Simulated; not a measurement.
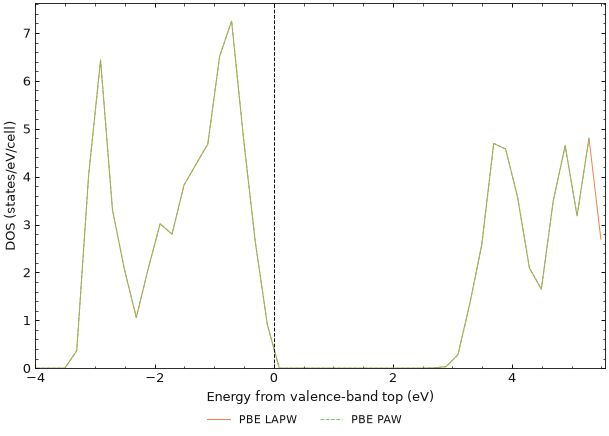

Total densities of states of MgTe, space group P6_3mc (No. 186), 4 atoms in the cell, by two methods on the same cell. Each is counted from its own valence-band top.

What changes from one method to the other?

Answer. The gap hardly changes: PBE LAPW gives a gap of 2.54 eV and PBE PAW gives a gap of 2.54 eV.

Settings. PBE LAPW: DFT, PBE, all-electron LAPW, scalar-relativistic, no spin polarisation, 9×9×5 k mesh, Fermi-Dirac smearing of 0.03 eV. PBE PAW: DFT, PBE, PAW with the program's default frozen-core files, scalar-relativistic, no spin polarisation, 9×9×5 k mesh, 420 eV cutoff, Fermi-Dirac smearing of 0.03 eV.

Spin-orbit coupling is left out, which matters for Te.

Cost: of two timed runs behind this (inputs of 4 atoms), the shorter took 55 s of wall time and the longer 85 s, on one thread of Intel Xeon Platinum 8488C (Sapphire Rapids). The hosts were shared, so the times are rough. The program was a development build.
